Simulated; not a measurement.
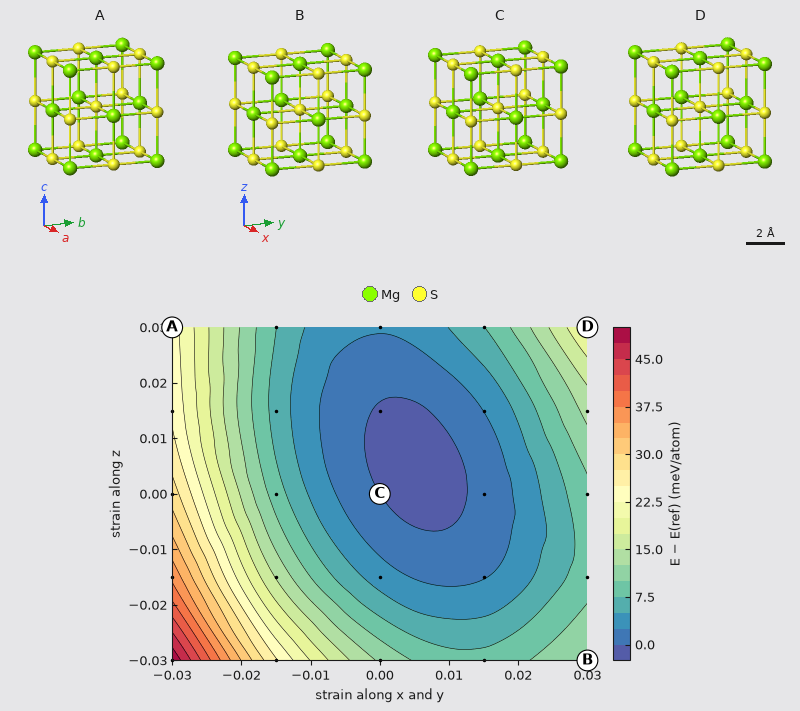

Crystalline MgS (Fm-3m): the cell is strained equally along x and y and separately along z, with the atoms kept at their fractional coordinates. x, y and z are the Cartesian axes of the input. The map is interpolated between the computed points (dots). The lettered frames are marked on it. Style: ball-and-stick. Shown: the conventional cell (4 times the calculation's cell), slightly off an axis. Lengths and directions refer to the drawn axes.

Method: DFT PBE, scalar-relativistic, plane waves, PAW. Set-up: plane-wave cutoff 420 eV; k-point mesh 8 × 8 × 8; occupations gaussian; smearing width 0.05 eV; no spin polarisation. Energies (free energies at the smearing named) are counted from the cell as listed in its source, which wasn't relaxed.

Question: What does the map show?

Answer: In pairs of (strain along x and y; strain along z): the lowest computed point lies at (0.000, 0.015) (−0.2 meV/atom), the highest at (−0.030, −0.030) (49.6 meV/atom). The valley is tilted: raising the in-plane strain is made harder by raising the strain along z. Over the ranges scanned the energy rises more along the first axis, the in-plane strain. The pressure runs from −4.7 GPa at (0.030, 0.030) to 9.8 GPa at (−0.030, −0.030). The frames lie at A (−0.030, 0.030): 23.5 meV/atom, B (0.030, −0.030): 12.8 meV/atom, C (0.000, 0.000): 0.0 meV/atom, D (0.030, 0.030): 20.2 meV/atom.

The computed points:

Rows: strain along x and y; columns: strain along z; values in meV/atom.

|  | −0.030 | −0.015 | 0.000 | 0.015 | 0.030 |
| --- | --- | --- | --- | --- | --- |
| −0.030 | 49.6 | 36.9 | 28.8 | 24.6 | 23.5 |
| −0.015 | 25.3 | 14.8 | 8.8 | 6.6 | 7.5 |
| 0.000 | 12.2 | 3.9 | 0.0 | −0.2 | 2.7 |
| 0.015 | 8.5 | 2.4 | 0.7 | 2.5 | 7.4 |
| 0.030 | 12.8 | 9.0 | 9.3 | 13.3 | 20.2 |

Cost: 25 of the runs behind this (PBE single point; inputs of 2 atoms) took 0.7 to 1.7 s of wall time each (median 1.2 s), on one thread of Arm Neoverse V2. Launch command: `dft run input.yaml --threads 1 --pin off --max-ram 2560MiB --backend cpu --events-out ev --progress --plain --runs-dir out`. The hosts were shared with other jobs. The program was a development build.
